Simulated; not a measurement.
**Run report: TaRu, band-structure calculation**

The run: band-structure calculation of TaRu (Pm-3m, 2 atoms in the cell). Method and program: DFT, r2SCAN, PAW with the program's default frozen-core files, scalar-relativistic, no spin polarisation.

The structure derives from an entry of the Crystallography Open Database. Its volume is 0.55 times that of the source entry. It belongs to a series of runs on one base structure; here: volume scaled by 0.55, PAW files.

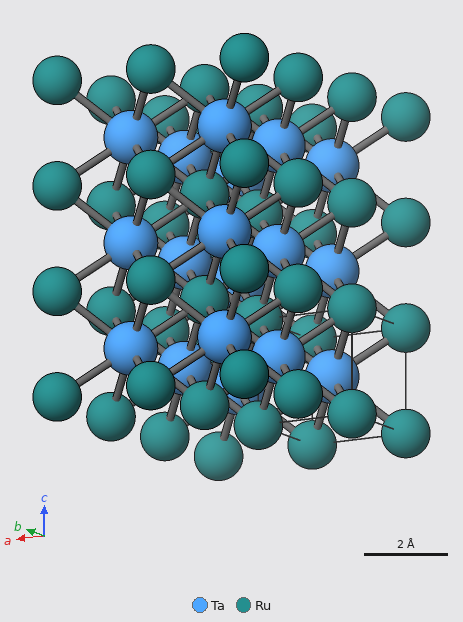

Figure 1. The structure (ball-and-stick view of the cell of the calculation, repeated 2 × 3 × 3, seen at an oblique angle).

## Results in brief

| quantity | value |
| --- | --- |
| outcome | converged |
| space group (tolerance 0.01 Å) | Pm-3m (221) |
| electrons treated | 29 |
| free energy | −15822.9175 eV |
| Fermi energy | 40.409 eV |
| pressure | 486.76 GPa |
| field gradient V_zz (10²¹ V/m²) | zero at all sites |
| electronic character | metal |
| largest force (length of the vector) | under 0.001 eV/Å |
| hardware | 1 thread of Intel Xeon (Sapphire Rapids), 16 GiB of memory available, shared host |
| wall time | 5.2 s |
| peak memory | 0.46 GiB |

## Remarks

The program warns: the field gradients leave out spin–orbit coupling. Spin–orbit coupling is left out, which matters for Ta. The cell is under a pressure of 487 GPa at this level, so it is not at its volume of zero pressure.

## The input
```yaml
crystal:
  lattice:
    - [2.6111768894, 0.0, 0.0]
    - [0.0, 2.6111768894, 0.0]
    - [0.0, 0.0, 2.6111768894]
  atoms:
    - { symbol: Ta, position: [0.5, 0.5, 0.5] }
    - { symbol: Ru, position: [0.0, 0.0, 0.0] }
kpoints:
  mp_grid: { grid: [11, 11, 11] }
  band_path:
    path:
      - [0.0, 0.0, 0.0]
      - [0.0, 0.5, 0.0]
      - [0.5, 0.5, 0.0]
      - [0.0, 0.0, 0.0]
      - [0.5, 0.5, 0.5]
      - [0.0, 0.5, 0.0]
      - [0.5, 0.5, 0.5]
      - [0.5, 0.5, 0.0]
    npoints: 6
scf:
  occupations: { method: fermi_dirac, width: 0.05 }
hamiltonian:
  xc: r2scan
  pseudopotentials: { kind: paw }
output:
  forces: true
  stress: true
  eigenvalues: true
  efg: { contact_densities: true }
  populations: true
```

Run as:
```bash
dft run input.yaml --threads 1 --pin off --max-ram 2048MiB --backend cpu --events-out ev --progress --plain --runs-dir out
```

## Log
```
Ru, Ta: output.efg is read without spin–orbit coupling, which moves field gradients at and beside such atoms by some per cent and up to a factor of two; PAW files take it under magnetization.noncollinear and magnetization.spin_orbit
Engine: dft, x86_64-unknown-linux-gnu
Pseudopotentials: kind: paw
Pseudopotential: Ta, paw, valence charge 13, recommended cutoff 500 eV (meta_gga), Ta.paw
Pseudopotential: Ru, paw, valence charge 16, recommended cutoff 500 eV (meta_gga), Ru.paw
Functional definition: r2SCAN
  parameter k0 = 0.174
  parameter k1 = 0.065
  parameter a1 = 4.9479
  exchange = r2scan_x(k0 = k0, k1 = k1, a1 = a1)
  correlation = r2scan_c
Crystal: 2 atoms, lattice volume = 17.804 Å³
Basis set: ecut = 500 eV, 461 PW (Γ), exchange–correlation on 80×80×80 points (64 copies of the dense FFT grid, shifted against one another)
Bands: 19, of which v1, the nominal top of the filled ones, is band 15 counted from 1 (14 counted from 0)
Symmetry: 48 space group operations
Space group: Pm-3m (ITA 221), of the structure as read, at distance tolerance 2.6e-5 Å
k-points: 56 of 1331
Non-local potential: Ta, projectors of the file, l = 0: 3, l = 1: 2, l = 2: 2, l = 3: 1
Non-local potential: Ru, projectors of the file, l = 0: 3, l = 1: 2, l = 2: 2, l = 3: 1
PAW form: soft (Blöchl's): semilocal exchange-correlation on the pseudo side does not see the compensation charge
PAW frozen core: Ta, regenerated for the run's functional (the file was generated under x = pbe(κ = 0.804, μ = 0.2195149727645171), c = pbe(β = 0.06672455060314922))
PAW frozen core: Ru, regenerated for the run's functional (the file was generated under x = pbe(κ = 0.804, μ = 0.2195149727645171), c = pbe(β = 0.06672455060314922))
PAW one-centre angular grid: Ta, 590 points (default); XC on 160 Gauss nodes
PAW one-centre angular grid: Ru, 590 points (default); XC on 160 Gauss nodes
Initial density: superposition of atomic densities (neutral atoms: chi_scale 0, normalization atom), corrected by the library's trained network
Initial wavefunctions: pseudopotential atomic-orbital guess
Functional: x = r2scan, c = r2scan; τ floored in thin density (d = 2e-4 eV/Å³)
SCF iter   1: F=—  HF=-15822.787656 eV  |F-HF|=—  |Δ(HF+E_count)|=         —  Δρ=1.70e-2  dr2=1.16e-2  dr2_τ=4.02e-1  ethr=1.77e-3  ⟨swp⟩=5.9  Hψ=5444  notcnv=0
preconditioner: auto → none  [metal: Δε(μ)=0.083 eV  Ē_g=20.285 eV  σ=0.050 eV  W_gap=0.35  n_scr=6 (ndim 8)  ℏωp=38.4 eV  f_vac=0.000  D(μ)=1.06/eV (n_scr^D=6)  sad-step TF]
SCF iter   2: F=—  HF=-15822.933962 eV  |F-HF|=—  |Δ(HF+E_count)|=   1.46e-1  Δρ=9.95e-3  dr2=7.42e-3  dr2_τ=1.47e-3  ethr=3.99e-5  ⟨swp⟩=2.0  Hψ=2571  notcnv=0  defer=6
SCF iter   3: F=—  HF=-15822.919459 eV  |F-HF|=—  |Δ(HF+E_count)|=   1.45e-2  Δρ=6.54e-3  dr2=8.15e-3  dr2_τ=1.09e-3  ethr=2.56e-5  ⟨swp⟩=2.0  Hψ=2115  notcnv=0  defer=6
SCF iter   4: F=—  HF=-15822.917434 eV  |F-HF|=—  |Δ(HF+E_count)|=   2.03e-3  Δρ=1.37e-3  dr2=1.56e-4  dr2_τ=1.87e-5  ethr=2.56e-5  ⟨swp⟩=2.0  Hψ=2111  notcnv=0  defer=6
SCF iter   5: F=—  HF=-15822.917491 eV  |F-HF|=—  |Δ(HF+E_count)|=   5.72e-5  Δρ=8.28e-4  dr2=1.36e-4  dr2_τ=7.62e-6  ethr=5.37e-7  ⟨swp⟩=2.0  Hψ=1881  notcnv=0  defer=6
SCF iter   6: F=—  HF=-15822.917471 eV  |F-HF|=—  |Δ(HF+E_count)|=   1.97e-5  Δρ=4.79e-4  dr2=4.89e-5  dr2_τ=1.03e-6  ethr=4.68e-7  ⟨swp⟩=1.0  Hψ=1058  notcnv=0  defer=6
SCF iter   7: F=—  HF=-15822.917462 eV  |F-HF|=—  |Δ(HF+E_count)|=   9.23e-6  Δρ=2.03e-4  dr2=8.02e-6  dr2_τ=2.17e-7  ethr=1.69e-7  ⟨swp⟩=1.0  Hψ=1061  notcnv=0  defer=6
SCF iter   8: F=—  HF=-15822.917461 eV  |F-HF|=—  |Δ(HF+E_count)|=   1.31e-6  Δρ=4.51e-5  dr2=3.78e-7  dr2_τ=1.26e-8  ethr=2.77e-8  ⟨swp⟩=2.2  Hψ=1531  notcnv=0  defer=6
SCF iter   9: F=-15822.917461 eV  HF=-15822.917461 eV  |F-HF|=1.25e-8  |Δ(HF+E_count)|=   4.84e-8  Δρ=1.01e-5  dr2=1.67e-8  dr2_τ=6.84e-10  ethr=3.45e-10  ⟨swp⟩=6.2  Hψ=4827  notcnv=0
SCF 1 converged in 9 iterations: F = -15822.917461 eV  dr2 = 1.67e-8
  greatest PAW one-centre occupation: 1.011 electrons in one spin orbital (limit 2), on the Ru atom at site 1 (counted from 0), in its partial waves of l = 1
```

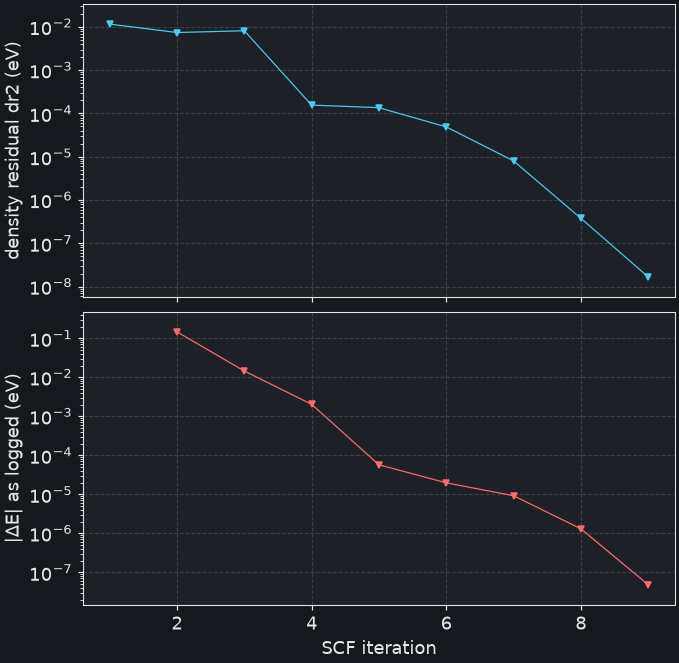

Figure 2. Convergence of the self-consistent field: density residual dr2 and size of the energy change against the SCF iteration. The residual falls almost steadily, with no more than small rises.

```
NSCF: frozen V_eff on 43 k-points
SCF converged after 9 iterations
Free energy (F): -15822.917461 eV
Harris-Foulkes:  -15822.917461 eV  (|F-HF|=1.25e-8)
Internal energy: -15822.908819 eV  (E = F + TS)
E sigma→0 (E₀):  -15822.913140 eV
Entropy (-TS):   -0.008642 eV (-4.321 meV/atom)
Fermi energy:    40.408585 eV
--- Per-component energies (eV) ---
  E_band       = 291.113401
  E_kinetic    = 957.451633
  E_local      = -987.963963  (includes V_loc(G=0)·N_el)
  E_nonlocal   = 381.510069
  E_hartree    = 397.061351
  E_xc         = -409.353648
  E_vxc        = -519.426007  (∫ρ·V_xc dr)
  E_paw        = -11915.788405  (= ΣΔE_a)
  E_vpaw       = -366.571756  (= ΣTr[D̂ρ^β])
  E_aug_tail   = 0.000158  (compensation charges beyond the density's cutoff)
  E_vtau       = 31.994290  (kinetic-family band-sum trace: ∫τ·v_τ [+ j·A + Jᵃ·Aᵃ] dr)
  E_ewald      = -4244.758777
  E_core_change = -1.067236  (= ΣΔE_core)
  E_smearing   = -0.008642  (= −TS)
  E_closure    = -0.000000  (closes the sum)
  Σ components = -15822.917461   (vs F -15822.917461, Δ=0.00e0)
--- Forces (eV/Å), atoms counted from 1 ---
  atom   1  Ta     0.00000000     0.00000000     0.00000000
  atom   2  Ru    -0.00000000     0.00000000     0.00000000
  max |Σ_I F_I| component: 7.10e-30 eV/Å
--- Stress (GPa, compression-positive) ---
      486.764863      -0.000000       0.000000
       -0.000000     486.764863      -0.000000
        0.000000       0.000000     486.764863
  P = ⅓ Tr σ = 486.7649 GPa (4867.649 kbar)
--- PAW observables at the nuclei: V_zz in 10²¹ V/m², potentials from the cell's mean, atoms counted from 1 ---
  atom   1  Ta V_zz =    +0.000000   η = 0.0000   by run symmetry: forbidden
            electrostatic potential = -14527.130160 V   contact ρ = 8150991.911015 e/Å³
  atom   2  Ru V_zz =    -0.000000   η = 0.0000   by run symmetry: forbidden
            electrostatic potential = -6828.339990 V   contact ρ = 719041.436349 e/Å³
--- Band table (eV; the first three rows and the last of 56) ---
  k-point 0: bands = ["-36.9272", "-29.7585", "-6.1863", "-6.1863", "-6.1863", "4.8116", "4.8116", "4.8116", "27.0235", "27.0235", "29.2683", "35.1726", "35.1726", "35.1726", "41.7586", "41.7586", "48.8577", "48.8577", "48.8577"]
  k-point 1: bands = ["-36.9075", "-29.7654", "-6.2362", "-6.1651", "-6.1651", "4.5829", "4.7815", "4.7815", "27.1947", "27.4627", "29.6808", "35.1625", "35.1625", "35.3026", "41.0887", "41.9963", "47.4780", "47.4780", "48.4492"]
  k-point 2: bands = ["-36.8542", "-29.7847", "-6.3644", "-6.1076", "-6.1076", "3.9953", "4.6995", "4.6995", "27.7034", "28.6783", "30.8037", "35.1758", "35.1758", "35.6783", "39.4476", "42.6960", "45.0713", "45.0713", "47.3890"]
  k-point 55: bands = ["-36.4166", "-29.4310", "-6.8142", "-6.7863", "-6.7863", "2.5005", "2.5005", "2.5844", "33.5034", "34.2689", "34.2689", "35.7389", "35.7389", "36.3772", "40.5393", "40.5393", "48.4521", "48.4521", "55.5958"]
--- Löwdin populations: 2 sites ---
  site symbol       q [e]
     0     Ta     12.9436
     1     Ru     15.9405
  spilling = 0.003996 (of n_electrons = 29.000000)
```

## File populations.tsv
```
# site	symbol	l	j	q
# orbitals = lowdin
# n_electrons = 29.000000
# spilling = 0.003996
0	Ta	0_5S	-	1.863118
0	Ta	0_6S	-	0.640616
0	Ta	1_5P	-	5.936904
0	Ta	2_5D	-	4.502931
1	Ru	0_4S	-	1.871344
1	Ru	0_5S	-	0.597349
1	Ru	1_4P	-	5.932567
1	Ru	2_4D	-	7.539284
```

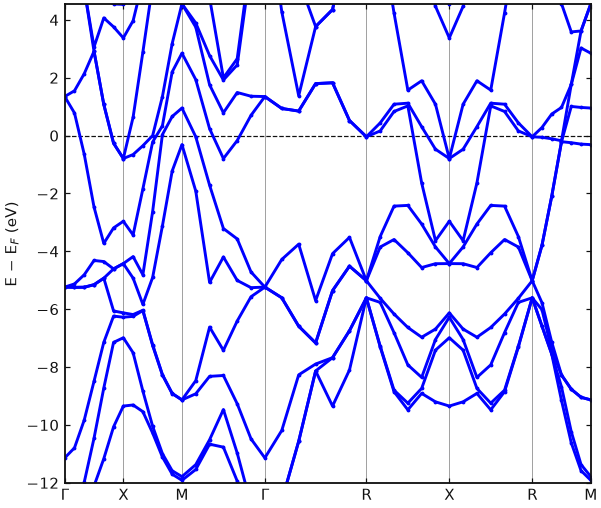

Figure 3. Band structure along Γ–X–M–Γ–R–X–R–M, with energies from the Fermi level. Bands cross the Fermi level: a metal at this level of theory.
